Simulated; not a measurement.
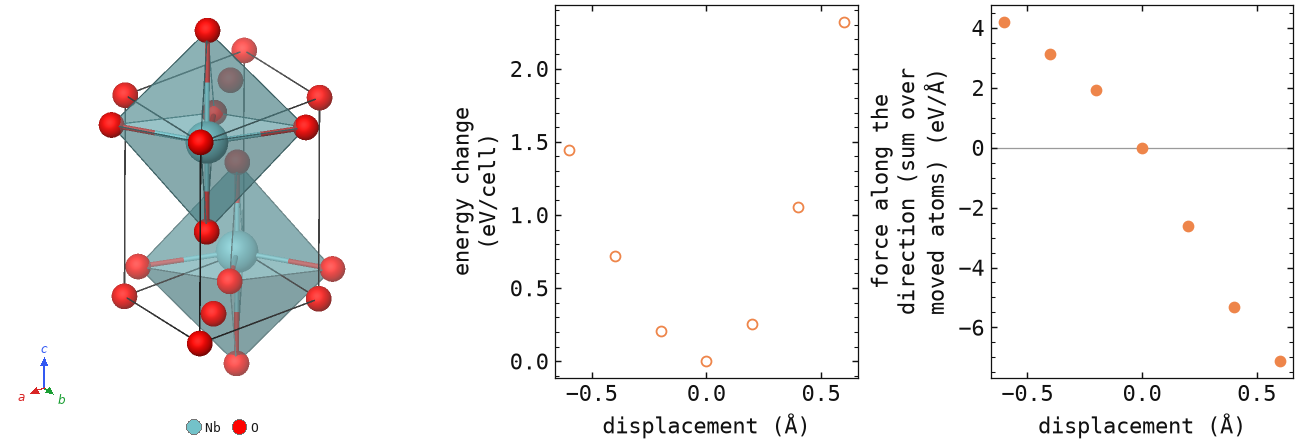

Caption: Energy change and force along the direction (sum over moved atoms) against displacement for Nb₂O₅, space group C2/m (No. 12). The cell is drawn beside the plot.

The energy rises on both sides of the starting structure, which is therefore the lowest of these points. The energy change is 1.45 eV/cell at displacement −0.6 Å and 2.32 eV/cell at 0.6 Å; the lowest computed point is at displacement 0.0 Å (0.00 eV/cell). The force along the direction (sum over moved atoms) falls from 4.2 eV/Å at displacement −0.6 Å to −7.1 eV/Å at 0.6 Å, and changes sign near 0.0 Å. The harmonic force constant k (E = k x²/2 near the start) is 11.6 eV/Å².

Calculation: one atom of a crystal moved along a line, all else fixed, by plane-wave density functional theory with PAW datasets, free energies less that of the undisturbed cell; scalar-relativistic. Level: r2SCAN, no spin polarisation.

- wave cutoff: 500 eV
- k mesh: 6×6×6
- occupations: Gaussian
- smearing width: 0.05 eV
- k shift: (0, 0, 0) (mesh steps)
- start: relaxed
- moved atom: 3
- direction: (0.5774, 0.5774, 0.5774) (Cartesian unit vector)

The given structure:
```
CELL_PARAMETERS angstrom
6.44747 -1.91193 0.00769
6.44747 1.91193 0.00769
-0.05359 0.00000 3.98238
ATOMIC_POSITIONS crystal
Nb 0.85365 0.85365 0.93349
Nb 0.14635 0.14635 0.06651
O 0.85121 0.85121 0.48794
O 0.14879 0.14879 0.51206
O 0.00000 0.00000 0.00000
O 0.68479 0.68479 0.00397
O 0.31521 0.31521 0.99603
```

Limits of the calculation: atoms far too close at some points of the scan.

Time and hardware: 7 of the runs behind this (r2SCAN single point; inputs of 7 atoms) needed 17 to 49 s of wall time each (median 36 s), on 2 threads of Intel Xeon Platinum 8259CL (Skylake/Cascade Lake). Launch command: `dft run input.yaml --threads 2 --pin off --max-ram 5120MiB --backend cpu --events-out ev --progress --plain --runs-dir out`. The hosts were shared with other jobs. The program was a development build.
